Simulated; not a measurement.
The coordinates of a crystal:

```cif
data_structure
_symmetry_space_group_name_H-M 'P m m 2'
_symmetry_Int_Tables_number 25
_cell_length_a 3.7707
_cell_length_b 3.7707
_cell_length_c 28.9149
_cell_angle_alpha 90.000
_cell_angle_beta 90.000
_cell_angle_gamma 90.000
_cell_volume 411.11
loop_
_atom_site_label
_atom_site_type_symbol
_atom_site_symmetry_multiplicity
_atom_site_Wyckoff_symbol
_atom_site_fract_x
_atom_site_fract_y
_atom_site_fract_z
_atom_site_occupancy
O1 O 1 c 0.50000 0.00000 0.25938 1
O2 O 1 a 0.00000 0.00000 0.31394 1
Ti1 Ti 1 c 0.50000 0.00000 0.32793 1
O3 O 1 d 0.50000 0.50000 0.34192 1
O4 O 1 c 0.50000 0.00000 0.39647 1
Ti2 Ti 1 d 0.50000 0.50000 0.41047 1
O5 O 1 b 0.00000 0.50000 0.42446 1
O6 O 1 d 0.50000 0.50000 0.47901 1
Ti3 Ti 1 b 0.00000 0.50000 0.49300 1
O7 O 1 a 0.00000 0.00000 0.50700 1
O8 O 1 b 0.00000 0.50000 0.56155 1
Ti4 Ti 1 a 0.00000 0.00000 0.57554 1
O9 O 1 c 0.50000 0.00000 0.58953 1
O10 O 1 a 0.00000 0.00000 0.64409 1
Ti5 Ti 1 c 0.50000 0.00000 0.65808 1
O11 O 1 d 0.50000 0.50000 0.67207 1
O12 O 1 c 0.50000 0.00000 0.72663 1
Ti6 Ti 1 d 0.50000 0.50000 0.74062 1
```

**What does this file describe?**

The structure is one of TiO$_{2}$. Content of the cell: 6 Ti, 12 O (Z = 6). The coordination, counted out to bonding distance, is Ti 3 to 6 (mean 5.5) and O 1 to 3 (mean 2.8). Not all metal-metal contacts are counted. The bonds build TiO2 layers parallel to (001).

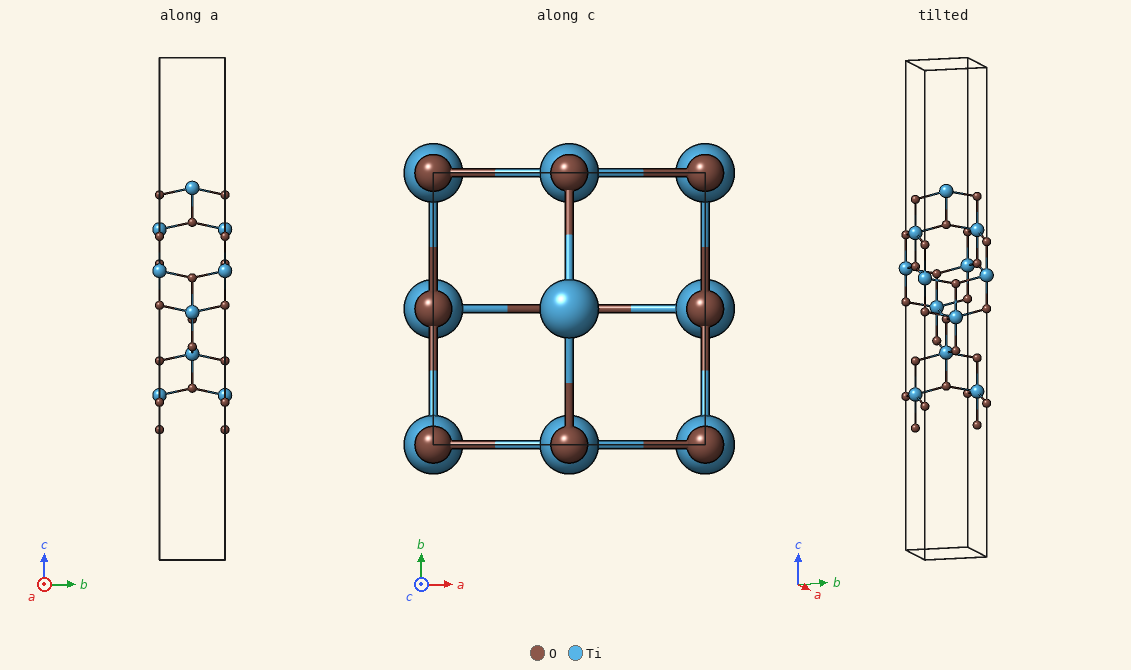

Structure drawing (ball-and-stick), viewed along the a axis, along the c axis and slightly off an axis. The simulation cell is drawn as a box.

The model was built from a structure as deposited in the Crystallography Open Database, from which, or from its relaxed cell, a slab was cut. Earlier steps of the study, as a rule a relaxation of our own, may have changed the cell and positions, so they can lie some per cent off the listed ones. It went into a calculation with the program.

At this level of theory the run's own cell isn't at rest (force components up to 3.2 eV/Å), so its distances can differ from those at equilibrium, the more so the softer the solid.

Timing: a run of the PBEsol single point behind this (18 atoms in its input) took 80 s (wall time) on 2 threads of Arm Neoverse V1, with a peak memory of 0.98 GiB. The command was `dft run input.yaml --threads 2 --pin off --max-ram 5120MiB --backend cpu --events-out ev --progress --plain --runs-dir out`. The host was shared with other jobs. The program was a development build.
